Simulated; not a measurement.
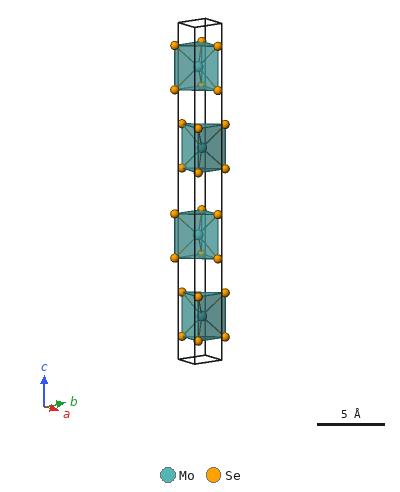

Fig. 1: The structure as given in the input (polyhedral view of the cell of the calculation, seen slightly off an axis; polyhedra are completed across the faces of the cell). An atom can appear more than once, as a periodic image.

# Geometry relaxation, with input and output: MoSe₂ (part 1 of 2)

MoSe₂ (12 atoms in the cell), computed with DFT PBE+D3(BJ), scalar-relativistic, plane waves, PAW, no spin polarisation.

The structure derives from a Materials Project entry.

### Output
```
Engine: dft, x86_64-unknown-linux-gnu
Pseudopotentials: kind: paw
Pseudopotential: Mo, paw, valence charge 14, recommended cutoff 420 eV (normal), Mo.paw
Pseudopotential: Se, paw, valence charge 16, recommended cutoff 420 eV (normal), Se.paw
Functional definition: PBE
  parameter kappa = 0.804
  parameter beta = 0.06672455060314922
  exchange = pbe_x(kappa = kappa, mu = beta*pi^2/3)
  correlation = pbe_c(beta = beta)
Crystal: 12 atoms, lattice volume = 236.910 Å³
Basis set: ecut = 420 eV, 4693 PW (Γ), exchange–correlation on 48×48×360 points (8 copies of the dense FFT grid, shifted against one another)
Bands: 111, of which v1, the nominal top of the filled ones, is band 92 counted from 1 (91 counted from 0)
Symmetry: 12 space group operations
Space group: P-3m1 (ITA 164), of the structure as read, at distance tolerance 6.2e-5 Å
k-points: 19 of 144
Non-local potential: Mo, projectors of the file, l = 0: 3, l = 1: 2, l = 2: 2, l = 3: 1
Non-local potential: Se, projectors of the file, l = 0: 2, l = 1: 2, l = 2: 3, l = 3: 1
PAW form: soft (Blöchl's): semilocal exchange-correlation on the pseudo side does not see the compensation charge
PAW one-centre angular grid: Mo, 590 points (default); XC on 64 Gauss nodes
PAW one-centre angular grid: Se, 590 points (default); XC on 64 Gauss nodes
Initial density: superposition of atomic densities (neutral atoms: chi_scale 0, normalization atom), corrected by the library's trained network
Initial wavefunctions: pseudopotential atomic-orbital guess
Functional: x = pbe(κ = 0.804, μ = 0.2195149727645171), c = pbe(β = 0.06672455060314922)
SCF iter   1: F=—  HF=-63590.323308 eV  |F-HF|=—  |Δ(HF+E_count)|=         —  Δρ=5.11e-3  dr2=3.42e-2  ethr=1.77e-3  ⟨swp⟩=6.1  Hψ=7152  notcnv=0  defer=23
preconditioner: auto → Resta (q_TF=auto, 2.616 Å⁻¹)  ε∞=6.9  [insulator: Δε(μ)=0.777 eV  Ē_g=8.460 eV  σ=0.020 eV  W_gap=1.00  n_scr=86 (ndim 8)  ℏωp=20.5 eV  f_vac=0.033  D(μ)=0.00/eV (n_scr^D=0)  ε∞_Penn≈6.9]
SCF iter   2: F=—  HF=-63590.339806 eV  |F-HF|=—  |Δ(HF+E_count)|=   1.65e-2  Δρ=2.91e-3  dr2=7.12e-3  ethr=1.86e-5  ⟨swp⟩=2.0  Hψ=3270  notcnv=0  defer=201
SCF iter   3: F=—  HF=-63590.345059 eV  |F-HF|=—  |Δ(HF+E_count)|=   5.25e-3  Δρ=1.58e-3  dr2=2.18e-3  ethr=3.87e-6  ⟨swp⟩=2.0  Hψ=2497  notcnv=0  defer=201
SCF iter   4: F=—  HF=-63590.347528 eV  |F-HF|=—  |Δ(HF+E_count)|=   2.47e-3  Δρ=1.06e-4  dr2=1.62e-5  ethr=1.19e-6  ⟨swp⟩=2.0  Hψ=2658  notcnv=0  defer=201
SCF iter   5: F=—  HF=-63590.347376 eV  |F-HF|=—  |Δ(HF+E_count)|=   1.52e-4  Δρ=5.04e-5  dr2=4.56e-6  ethr=8.81e-9  ⟨swp⟩=2.0  Hψ=3584  notcnv=0  defer=201
SCF iter   6: F=—  HF=-63590.347380 eV  |F-HF|=—  |Δ(HF+E_count)|=   3.66e-6  Δρ=1.44e-5  dr2=6.12e-7  ethr=2.48e-9  ⟨swp⟩=2.0  Hψ=3347  notcnv=0  defer=201
SCF iter   7: F=-63590.347380 eV  HF=-63590.347380 eV  |F-HF|=2.01e-8  |Δ(HF+E_count)|=   3.09e-7  Δρ=3.87e-6  dr2=6.77e-8  ethr=5.43e-11  ⟨swp⟩=9.1  Hψ=9035  notcnv=0
SCF 1 converged in 7 iterations: F = -63590.347380 eV  dr2 = 6.77e-8
  greatest PAW one-centre occupation: 1.000 electrons in one spin orbital (limit 2), on the Se atom at site 10 (counted from 0), in its partial waves of l = 2
relax step   1: F+E_penalty+E_count = -63590.34737991 eV  Δ(F+E_penalty+E_count) = +0.000e0 eV  max|allowed force component| = 1.684e-3 eV/Å  Δτ_max = 0.0000 Å  P = -0.018 GPa  Ω = 236.910 Å³  (7 SCF iters, dr2 threshold 1.00e-7 eV, accepted)
Initial density: handed on by an earlier stage of this run
Initial wavefunctions: pseudopotential atomic-orbital guess (no wavefunctions were taken with the density)
iter 1 solved again at ethr=4.35e-8 eV; its pass at ethr=3.10e-3 eV (dr2=8.01e-5 eV) is discarded
SCF iter   1: F=—  HF=-63590.347544 eV  |F-HF|=—  |Δ(HF+E_count)|=         —  Δρ=3.93e-6  dr2=6.27e-8  ethr=4.35e-8  ⟨swp⟩=3.9  Hψ=13697  notcnv=0
preconditioner: auto → Resta (q_TF=auto, 2.616 Å⁻¹)  ε∞=6.9  [insulator: Δε(μ)=0.774 eV  Ē_g=8.450 eV  σ=0.020 eV  W_gap=1.00  n_scr=86 (ndim 8)  ℏωp=20.5 eV  f_vac=0.029  D(μ)=0.00/eV (n_scr^D=0)  ε∞_Penn≈6.9]
SCF iter   2: F=—  HF=-63590.347380 eV  |F-HF|=—  |Δ(HF+E_count)|=   1.64e-4  Δρ=2.80e-6  dr2=2.73e-8  ethr=3.41e-11  ⟨swp⟩=2.6  Hψ=3630  notcnv=0
SCF iter   3: F=—  HF=-63590.347380 eV  |F-HF|=—  |Δ(HF+E_count)|=   1.68e-8  Δρ=1.69e-6  dr2=1.49e-8  ethr=1.48e-11  ⟨swp⟩=2.0  Hψ=2620  notcnv=0
SCF iter   4: F=—  HF=-63590.347380 eV  |F-HF|=—  |Δ(HF+E_count)|=   1.33e-8  Δρ=5.33e-7  dr2=2.29e-9  ethr=8.11e-12  ⟨swp⟩=2.0  Hψ=2785  notcnv=0
SCF iter   5: F=—  HF=-63590.347380 eV  |F-HF|=—  |Δ(HF+E_count)|=  1.38e-10  Δρ=3.16e-7  dr2=2.41e-10  ethr=1.24e-12  ⟨swp⟩=2.0  Hψ=2350  notcnv=0
SCF iter   6: F=-63590.347380 eV  HF=-63590.347380 eV  |F-HF|=3.64e-11  |Δ(HF+E_count)|=  5.09e-11  Δρ=9.77e-8  dr2=5.81e-11  ethr=1.00e-12  ⟨swp⟩=4.0  Hψ=7250  notcnv=0
SCF 2 converged in 6 iterations: F = -63590.347380 eV  dr2 = 5.81e-11
relax step   2: F+E_penalty+E_count = -63590.34737994 eV  Δ(F+E_penalty+E_count) = -3.280e-8 eV  max|allowed force component| = 1.665e-3 eV/Å  Δτ_max = 0.0000 Å  P = -0.018 GPa  Ω = 236.910 Å³  stress off target by 2.59e-2 GPa  SCF on the basis re-selected at this cell (its energy is not comparable with the rows above)  (6 SCF iters)
```

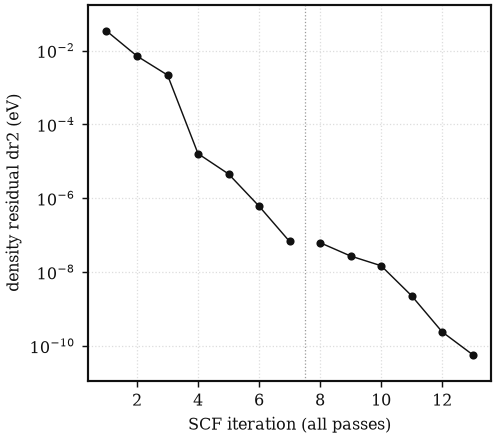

Fig. 2: Convergence of the self-consistent field: density residual dr2 against the SCF iteration. The dotted lines part the SCF passes of the relaxation: geometry steps, rejected trials and re-solves on a re-selected basis. The passes take 7 and 6 iterations.

```
basis re-selected at this cell: Δ(F+E_penalty+E_count) = -3.280e-8 eV, ΔP = +0.000 GPa vs the last step (what re-selecting the basis moved, of the pressure what is left beyond the Pulay correction that the steps carried, after the strain that the cell walked since its last selection, with what the two solves' SCF thresholds leave and, on support functions, any second-order correction that the steps lacked; it is no measure of the basis error at this ecutwfc). This SCF's stress stands 2.59e-2 GPa from its target on what of the cell is left free (relax.cell.stress_tol is 5.00e-2 GPa) and its largest allowed force component is 1.67e-3 eV/Å (relax.f_tol is 5.00e-3 eV/Å): within both
SCF converged after 6 iterations
Free energy (F): -63590.347380 eV
Harris-Foulkes:  -63590.347380 eV  (|F-HF|=3.64e-11)
Internal energy: -63590.347380 eV  (E = F + TS)
E sigma→0 (E₀):  -63590.347380 eV
Fermi energy:    13.227679 eV
--- Per-component energies (eV) ---
  E_band       = -3186.504475
  E_kinetic    = 2721.604175
  E_local      = -22923.369035  (includes V_loc(G=0)·N_el)
  E_nonlocal   = -4191.455030
  E_hartree    = 10871.002781
  E_xc         = -1573.267308
  E_vxc        = -1709.299662  (∫ρ·V_xc dr)
  E_paw        = -28096.625437  (= ΣΔE_a)
  E_vpaw       = 1174.014101  (= ΣTr[D̂ρ^β])
  E_aug_tail   = -0.004556  (compensation charges beyond the density's cutoff)
  E_ewald      = -20392.483667
  E_disp       = -5.749304  (pairwise vdW)
  E_smearing   = -0.000000  (= −TS)
  E_closure    = -0.000000  (closes the sum)
  Σ components = -63590.347380   (vs F -63590.347380, Δ=0.00e0)
--- Forces (eV/Å), atoms counted from 1 ---
  atom   1  Mo    -0.00000000    -0.00000000     0.00031608
  atom   2  Mo    -0.00000000    -0.00000000    -0.00096201
  atom   3  Mo     0.00000000     0.00000000     0.00096201
  atom   4  Mo     0.00000000     0.00000000    -0.00031608
  atom   5  Se     0.00000000     0.00000000     0.00005202
  atom   6  Se     0.00000000     0.00000000    -0.00109691
  atom   7  Se     0.00000000    -0.00000000    -0.00127012
  atom   8  Se     0.00000000    -0.00000000    -0.00166517
  atom   9  Se    -0.00000000     0.00000000     0.00166517
  atom  10  Se    -0.00000000     0.00000000     0.00127012
  atom  11  Se     0.00000000    -0.00000000     0.00109691
  atom  12  Se     0.00000000    -0.00000000    -0.00005202
  max |Σ_I F_I| component: 2.31e-18 eV/Å
--- Stress (GPa, compression-positive) ---
       -0.013633       0.000000      -0.000000
        0.000000      -0.013633       0.000000
       -0.000000       0.000000      -0.025901
  P = ⅓ Tr σ = -0.0177 GPa (-0.177 kbar)
--- Band table (eV; the first three rows and the last of 19) ---
  k-point 0: bands = ["-48.3542", "-48.3542", "-48.3542", "-48.3542", "-34.9682", "-34.9682", "-34.9682", "-34.9682", "-34.9680", "-34.9680", "-34.9680", "-34.9680", "-34.9678", "-34.9678", "-34.9678", "-34.9678", "-34.9676", "-34.9676", "-34.9676", "-34.9676", "-34.9330", "-34.9330", "-34.9328", "-34.9328", "-34.9327", "-34.9327", "-34.9324", "-34.9324", "-34.9320", "-34.9320", "-34.9318", "-34.9318", "-34.9317", "-34.9317", "-34.9314", "-34.9314", "-34.9192", "-34.9191", "-34.9189", "-34.9188", "-34.9172", "-34.9170", "-34.9169", "-34.9167", "-22.5216", "-22.5216", "-22.5216", "-22.5215", "-22.3198", "-22.3198", "-22.3198", "-22.3198", "-22.3197", "-22.3197", "-22.3197", "-22.3197", "-2.0953", "-1.9557", "-1.9553", "-1.7252", "-1.1876", "-0.8729", "-0.8724", "-0.6427", "6.2444", "6.7539", "6.7547", "7.5530", "9.2835", "10.3231", "10.3231", "10.3332", "10.3332", "10.3332", "10.3332", "10.3438", "10.3438", "10.4216", "10.4225", "11.3025", "11.3025", "11.3333", "11.3333", "11.3333", "11.3333", "11.3639", "11.3639", "11.6534", "12.1540", "12.6769", "12.6776", "12.8409", "15.3081", "15.3081", "15.3251", "15.3251", "15.3253", "15.3253", "15.3962", "15.3962", "15.4493", "15.4493", "15.6022", "15.6022", "15.6023", "15.6023", "15.7024", "15.7024", "18.2075", "18.4999", "18.4999"]
  k-point 1: bands = ["-48.3526", "-48.3526", "-48.3525", "-48.3525", "-34.9682", "-34.9681", "-34.9680", "-34.9679", "-34.9679", "-34.9679", "-34.9679", "-34.9678", "-34.9677", "-34.9677", "-34.9676", "-34.9676", "-34.9675", "-34.9675", "-34.9673", "-34.9673", "-34.9330", "-34.9330", "-34.9328", "-34.9328", "-34.9327", "-34.9327", "-34.9325", "-34.9325", "-34.9322", "-34.9320", "-34.9319", "-34.9318", "-34.9318", "-34.9317", "-34.9316", "-34.9315", "-34.9191", "-34.9189", "-34.9188", "-34.9186", "-34.9170", "-34.9169", "-34.9167", "-34.9165", "-22.5175", "-22.5175", "-22.5175", "-22.5174", "-22.3386", "-22.3386", "-22.3386", "-22.3386", "-22.3241", "-22.3241", "-22.3240", "-22.3240", "-1.9963", "-1.8587", "-1.8582", "-1.6288", "-1.1263", "-0.8171", "-0.8167", "-0.5945", "6.3654", "6.8650", "6.8658", "7.6719", "9.1766", "10.0617", "10.0762", "10.0762", "10.0979", "10.2302", "10.2310", "10.4167", "10.4306", "10.4307", "10.4458", "10.8962", "11.1369", "11.1721", "11.1722", "11.2066", "11.3518", "11.3653", "11.3653", "11.6805", "12.2838", "12.5697", "12.5702", "12.6649", "15.1030", "15.1030", "15.1074", "15.1274", "15.1764", "15.2591", "15.2593", "15.2809", "15.2834", "15.3502", "15.3506", "15.4258", "15.5684", "15.5720", "15.5741", "15.5742", "18.7657", "19.0179", "19.0180"]
```

Cost: a run of the PBE+D3(BJ) cell relaxation behind this (12 atoms in its input) took 18 s of wall time on 4 threads of Arm Neoverse V2, with a peak memory of 1.1 GiB. Command: `dft run input.yaml --threads 4 --pin off --max-ram 10240MiB --backend cpu --events-out ev --progress --plain --runs-dir out`. The host was shared, and the program was a development build.
